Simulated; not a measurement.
System: NaHg2 (slab).

The calculation's input:

```
crystal:
  lattice:
    - [5.1819228039, 0.0, 0.0]
    - [-2.5909614019, 5.579147871, 0.0]
    - [0.0, 0.0, 25.220747355]
  atoms:
    - { symbol: Hg, position: [0.2425280628, 0.502267357, 0.2892351861] }
    - { symbol: Hg, position: [0.5123033153, 0.0245488647, 0.3590030847] }
    - { symbol: Na, position: [0.8381274074, 0.6787026117, 0.3769946202] }
    - { symbol: Hg, position: [0.1249624958, 0.249096771, 0.4036700406] }
    - { symbol: Hg, position: [0.3484888417, 0.6980957203, 0.4725681975] }
    - { symbol: Na, position: [0.6571381576, 0.3139374856, 0.4902234926] }
    - { symbol: Hg, position: [0.9570713477, 0.9134769996, 0.5120345404] }
    - { symbol: Hg, position: [0.1747979115, 0.3505525443, 0.5829406466] }
    - { symbol: Na, position: [0.4779312084, 0.9538962689, 0.5978799582] }
    - { symbol: Hg, position: [0.7901681874, 0.5799941376, 0.6208235696] }
    - { symbol: Hg, position: [1.0079923552, 0.9999293934, 0.6977892714] }
    - { symbol: Na, position: [0.2795510606, 0.5576225484, 0.7025551922] }
basis:
  ecutwfc: 420
kpoints:
  mp_grid: { grid: [8, 6, 1] }
  band_path:
    path: [[0.5, 0, 0], [0, 0, 0], [0, 0.5, 0], [0.5, 0.5, 0], [0, 0, 0]]
    npoints: 12
hamiltonian:
  xc: pbe
scf:
  occupations: { method: gaussian, width: 0.1 }
  n_extra_bands: 60
output:
  forces: true
  eigenvalues: true
  populations: true
  fatbands: true
  write_density: true
  write_potential: true
  elf: true
  volumetric_format: npy
magnetization:
  noncollinear: true
  spin_orbit: true
efield:
  axis: 3
  dipole_correction: true
  ramp_width: 0.04
```

Launched as:

```sh
dft run input.yaml --threads 4 --pin off --max-ram 10240MiB --backend cpu --events-out ev --progress --plain --runs-dir out
```

Computed with an electronic-structure code, DFT PBE, spin-orbit coupling, plane waves, PAW.

### What can the converged valence pseudo-density and electron localisation function tell about the bonding?

Na–Hg (3.26 Å): ρ at the midpoint is about 0.09 e/Å³, with its minimum of 0.05 e/Å³ about 1.3 Å from Na; the ELF is about 0.30 at the midpoint (no shared electron pair shows on this line).

### Does the calculation make it a metal, or give it a gap?

It has no gap at the Fermi level at this level of theory.

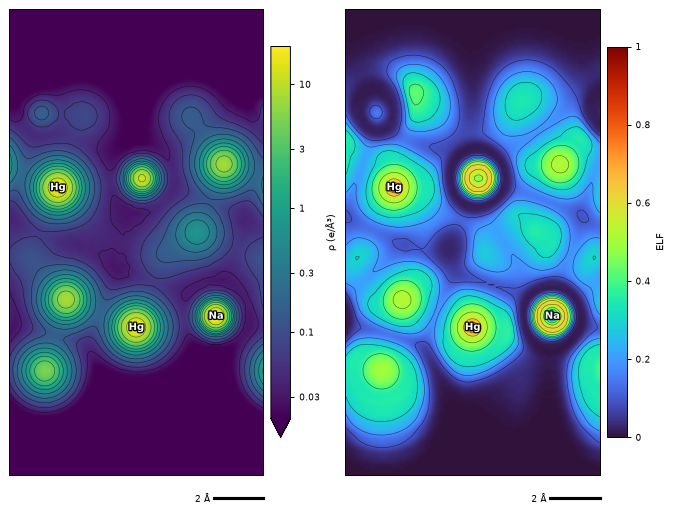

Computed valence pseudo-density and electron localisation function on the (110) plane of the calculation cell, a cut from vacuum to vacuum, in this order. Atoms just off the plane (Hg, 0.5 Å away and Na, 0.3 Å away) can leave unmarked features too.

In a PAW calculation such maps are meaningful between the atoms, not at the nuclei.

Timing: the PBE single point with spin-orbit coupling behind this (12 atoms in its input) took 20 min (wall time) on 4 threads of Intel Xeon Platinum 8375C (Ice Lake), with a peak memory of 9.5 GiB. The host was shared, and the program was a development build.
